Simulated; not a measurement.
## Electronic structure of CaMoO₄ in real space

The calculation's input:

```
crystal:
  lattice:
    - [-2.6023331043, 2.6023331043, 5.6530224986]
    - [2.6023331043, -2.6023331043, 5.6530224986]
    - [2.6023331043, 2.6023331043, -5.6530224986]
  atoms:
    - { symbol: Ca, position: [0.75, 0.25, 0.5] }
    - { symbol: Ca, position: [0.0, 0.0, 0.0] }
    - { symbol: Mo, position: [0.25, 0.75, 0.5] }
    - { symbol: Mo, position: [0.5, 0.5, 0.0] }
    - { symbol: O, position: [0.5785747002, 0.9875311962, 0.8949815779] }
    - { symbol: O, position: [0.7375311962, 0.3425496182, 0.908956496] }
    - { symbol: O, position: [0.0925496182, 0.6835931223, 0.1050184221] }
    - { symbol: O, position: [0.4335931223, 0.8285747002, 0.091043504] }
    - { symbol: O, position: [0.1714252998, 0.2624688038, 0.6050184221] }
    - { symbol: O, position: [0.0124688038, 0.9074503818, 0.591043504] }
    - { symbol: O, position: [0.6574503818, 0.5664068777, 0.3949815779] }
    - { symbol: O, position: [0.3164068777, 0.4214252998, 0.408956496] }
basis:
  ecutwfc: 420
kpoints:
  mp_grid: { grid: [6, 6, 6] }
  band_path:
    path:
      - [[0.0, 0.0, 0.0], [0.0, 0.0, 0.5], [0.25, 0.25, 0.25], [0.0, 0.5, 0.0], [0.0, 0.0, 0.0], [0.5, 0.5, -0.5], [0.30297907, 0.69702093, -0.30297907]]
      - [[-0.30297907, 0.30297907, 0.30297907], [0.0, 0.0, 0.0]]
      - [[0.0, 0.0, 0.5], [-0.10595815, 0.10595815, 0.5]]
      - [[0.5, 0.5, -0.10595815], [0.5, 0.5, -0.5]]
    npoints: 10
hamiltonian:
  xc: pbesol
scf:
  occupations: { method: gaussian, width: 0.02 }
  n_extra_bands: 30
output:
  forces: true
  stress: true
  eigenvalues: true
  populations: true
  dos: { projected: true, de: 0.02, nscf_kmesh: { grid: [9, 9, 9] } }
  bader: false
  write_density: true
  write_potential: true
  elf: true
  volumetric_format: npy
```

Command:

```sh
dft run input.yaml --threads 4 --pin off --max-ram 10240MiB --backend cpu --events-out ev --progress --plain --runs-dir out
```

Below, planes, directions and counts refer to the conventional cell (a = 5.20 Å, b = 5.20 Å, c = 11.31 Å, α = 90.00°, β = 90.00°, γ = 90.00°).

Space group I4₁/a; computed without spin polarisation.

Theory: DFT PBEsol, scalar-relativistic, plane waves, PAW.

The density is the valence pseudo-density of a PAW calculation; it isn't the true density close to the nuclei.

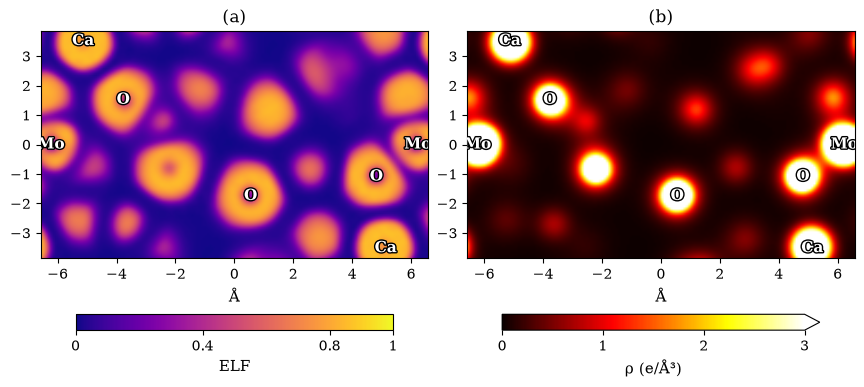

Figure 1. (a) electron localisation function; (b) valence charge density (pseudo) on the (111) plane of the conventional cell.

Q: Describe what can be read from this map.

A: The plane passes through Ca, Mo and O nuclei. Atoms just off the plane (Ca, 0.9 Å away, Mo, 0.9 Å away and O, 0.3 Å away) can leave unmarked features too. Mo–O (1.78 Å): the density is about 1.6 e/Å³ at the midpoint; the ELF peaks at about 0.75 in the valence shell of O, 0.5 Å from its nucleus, and drops to about 0.35 between the two atoms. Ca–O (2.42 Å): ρ is about 0.22 e/Å³ halfway; the ELF peaks at about 0.85 in the valence shell of O, 0.7 Å from its nucleus, and drops to about 0.05 between the two atoms: an ionic contact with no shared pair. Between the atoms the lowest density in this plane is 0.02 e/Å³. The features right at Ca and Mo lie inside the PAW spheres, where the map follows smoothed inner orbitals and isn't to be read closely.

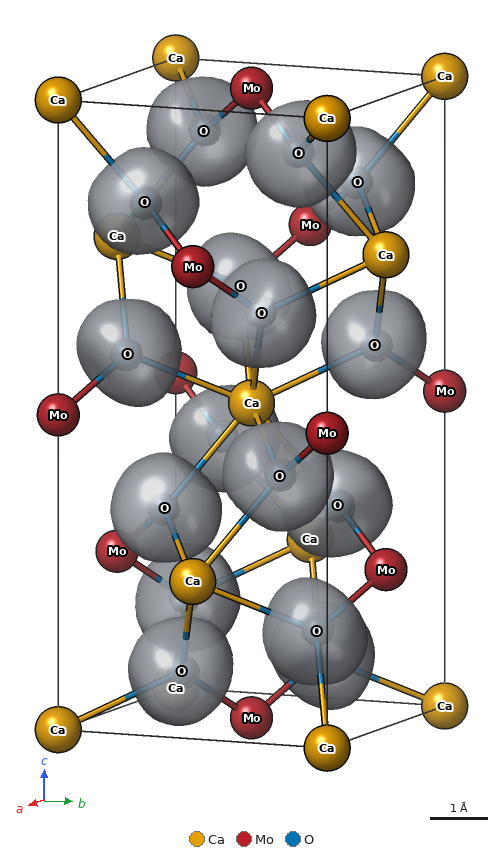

Figure 2. Isosurface of the electron localisation function at 0.6 (grey), seen slightly off an axis. Core shells and regions of very low density are left out. Sticks mark near contacts.

Q: Where are the electrons localised?

A: At this value the surface marks out 16 regions wrapped around O (the valence shell of each), counted in one cell of 24 atoms. Regions shared between cells count once.

Q: Metal or insulator at this level of theory?

A: It is gapped, with a Kohn–Sham gap of 3.4 eV at the computed k-points, an upper bound to the gap of this method.

Timing: a run of the PBEsol single point behind this (12 atoms in its input) took 40 s (wall time) on 4 threads of Intel Xeon Platinum 8488C (Sapphire Rapids), with a peak memory of 1.1 GiB. The host was shared, and the program was a development build.
